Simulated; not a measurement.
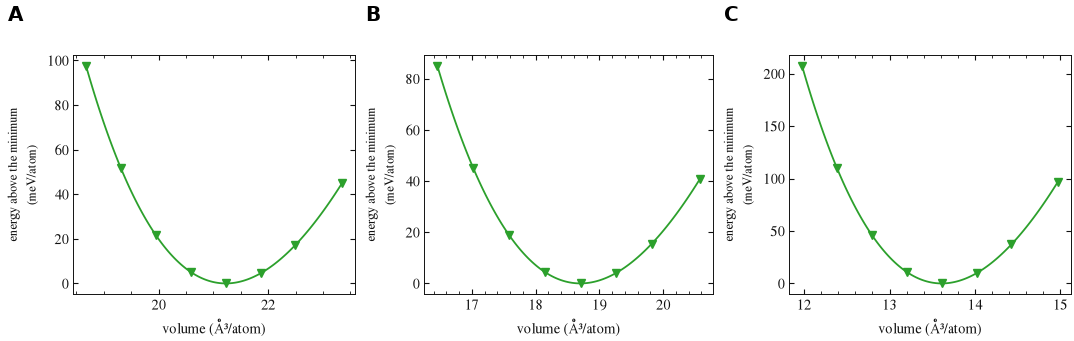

Each panel shows the energy above the minimum against volume for one of these solids: ScAl, Pm-3m (No. 221); SiGe, P6_3mc (No. 186); Ta₂C, P-3m1 (No. 164).

Computed with an electronic-structure code: third-order Birch-Murnaghan fit to density functional energies at scaled volumes of the given relaxed cell, shape and atoms relaxed at each volume (as far as symmetry leaves them free); energies count from the fitted minimum; plane waves with PAW datasets, Γ-centred k mesh. Level: PBEsol, no spin polarisation.

Which panel belongs to which solid?

A is SiGe (energy above the minimum from 0.0 meV/atom to 97.4 meV/atom, V0 21.23 Å³/atom, B0 80.8 GPa); B is ScAl (energy above the minimum from 0.0 meV/atom to 84.9 meV/atom, V0 18.7 Å³/atom, B0 81.7 GPa); C is Ta₂C (energy above the minimum from 0.0 meV/atom to 207.1 meV/atom, V0 13.61 Å³/atom, B0 270 GPa).

For SiGe, limits of the calculation: a crossing between the sampled k points may be missed.

Run times: 24 of the runs behind this (inputs of 2 to 4 atoms) needed 1.5 to 60 s of wall time each (median 39 s), on 1 to 2 threads of various Arm Neoverse and Intel Xeon processors. The hosts were shared, and the program was a development build.
